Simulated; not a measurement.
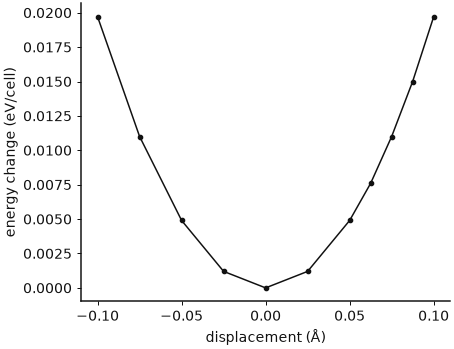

The figure shows the energy change against displacement for ZnCu, space group Pm-3m (No. 221).

Starting cell:
```xyz
2
Lattice="2.9450 0.0000 0.0000 0.0000 2.9450 0.0000 0.0000 0.0000 2.9450" Properties=species:S:1:pos:R:3 pbc="T T T"
Zn    1.4725    1.4725    1.4725
Cu    0.0000    0.0000    0.0000
```

Method: all atoms of one element of a crystal moved along a line, all else fixed, by plane-wave density functional theory with PAW datasets, free energies less that of the undisturbed cell, pressure positive in compression; scalar-relativistic. Level: LDA, no spin polarisation.

wave cutoff 420 eV; k mesh 16×16×16; occupations Gaussian; smearing width 0.15 eV; k shift (0, 0, 0) (mesh steps); start as given; moved element Zn; direction (−0.5774, −0.5774, −0.5774) (Cartesian unit vector).

The points at displacement −0.075, −0.025, 0.05 and 0.1 follow from computed ones by symmetry.

From this curve and the settings, what does the calculation give for the force along the direction (sum over moved atoms) and pressure at the same points?

The force along the direction (sum over moved atoms) falls from 0.3996 eV/Å at displacement −0.1000 Å to −0.3996 eV/Å at 0.1000 Å, and changes sign near 0.000 Å. The pressure goes from −9.326 GPa at displacement −0.1000 Å to −9.326 GPa at 0.1000 Å, not monotonically, with a low of −9.873 GPa at 0.0000 Å.

```
displacement (Å)  force along the direction (sum over moved atoms) (eV/Å)  pressure (GPa)
         -0.1000                                                   0.3996          -9.326
         -0.0750                                                   0.2957          -9.567
         -0.0500                                                   0.1952          -9.737
         -0.0250                                                   0.0970          -9.839
          0.0000                                                   0.0000          -9.873
          0.0250                                                  -0.0970          -9.839
          0.0500                                                  -0.1952          -9.737
          0.0625                                                  -0.2451          -9.661
          0.0750                                                  -0.2957          -9.567
          0.0875                                                  -0.3471          -9.455
          0.1000                                                  -0.3996          -9.326
```

Limits of the calculation: reference crystal is not relaxed.

Timing: 6 of the runs behind this (LDA single point; inputs of 2 atoms) took 3 to 13 s of wall time each (median 13 s), on one thread (processor not recorded). The program was a development build.
